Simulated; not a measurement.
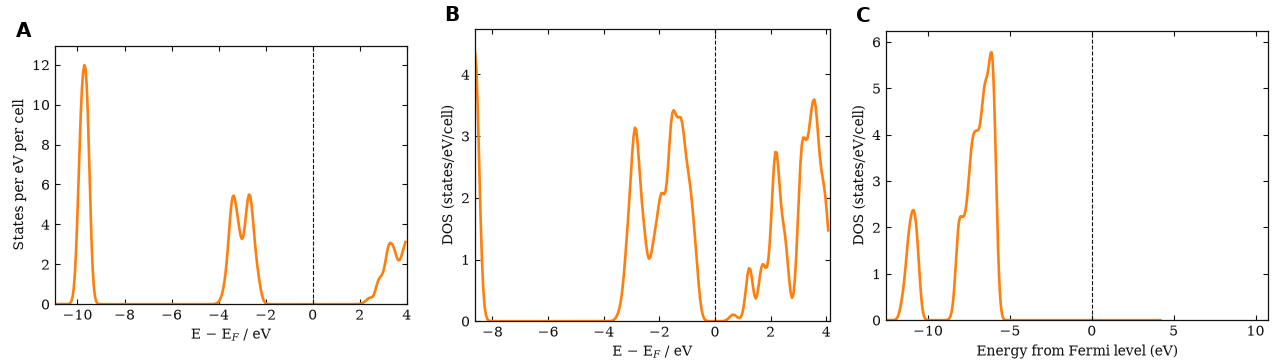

Three computed total densities of states (energies from the Fermi level, put mid-gap where there is a gap; curves built from the levels of the k mesh are broadened by Gaussians of 0.3 to 0.4 eV).

Question: Match each plot to its system.
1. CsI, space group P4/mmm, 2 atoms in the cell, CsCl type, uniaxial (z) strain −3.9%; r2SCAN, the program
2. LiHF$_{2}$, space group C2/m, 4 atoms in the cell; PBE0, the program
3. Na$_{3}$Sb, space group Fm-3m, 4 atoms in the cell, hydrostatic strain −2.0%; r2SCAN, the program

Answer: A is 1 (CsI: gap 4.4 eV, 2 atoms in the cell); B is 3 (Na$_{3}$Sb: gap 1.3 eV, 4 atoms in the cell); C is 2 (LiHF$_{2}$: gap 11.5 eV, 4 atoms in the cell).

Timing: 3 timed runs behind this (inputs of 2 to 4 atoms) took 4 to 37 s of wall time each, on 2 to 4 threads of various Arm Neoverse and Intel Xeon processors. The hosts were shared, so the times are rough. The program was a development build.
